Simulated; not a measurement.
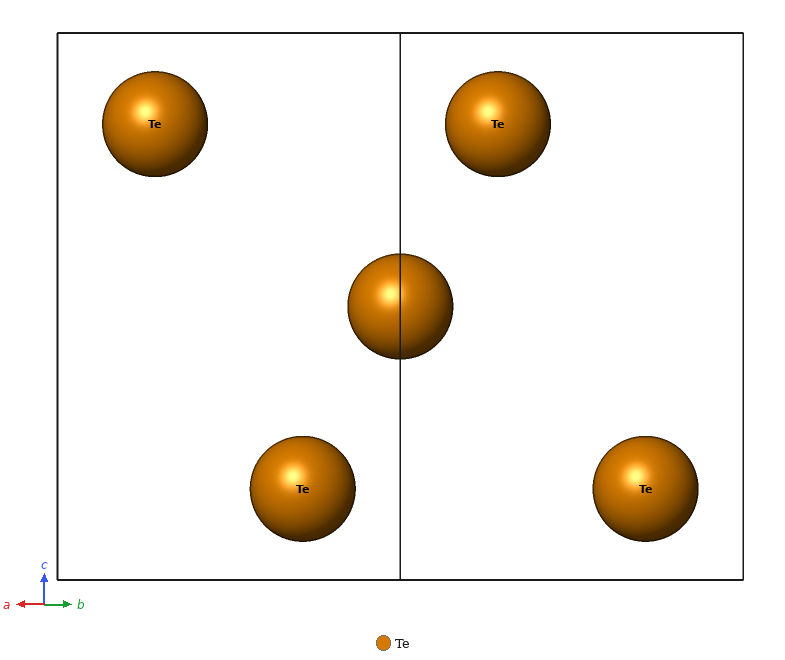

An orthographic ball-and-stick view of the structure, along [110]. The wireframe shows the conventional unit cell.

Cell dimensions are a = 4.318 Å, b = 4.318 Å, c = 5.967 Å, α = 90.00°, β = 90.00°, γ = 120.00°.

Bonds shown: Te–Te up to 3.20 Å (cut-off distances).

How many atoms make up the cell?

Answer. 3 (tellurium), counting shared atoms by their share.

What kind of network do the bonds form?

Answer. The bonds build Te chains along [001].

Origin of the cell: a structure as deposited in the Crystallography Open Database. Atoms and cell were optimised with DFT PBE+D3(BJ), scalar-relativistic, plane waves, PAW.

A run of the PBE+D3(BJ) cell relaxation behind this (3 atoms in its input) took 24 s of wall time on 4 threads of Intel Xeon at 2.3 GHz, with a peak memory of 0.62 GiB. The host was shared, and the program was a development build.
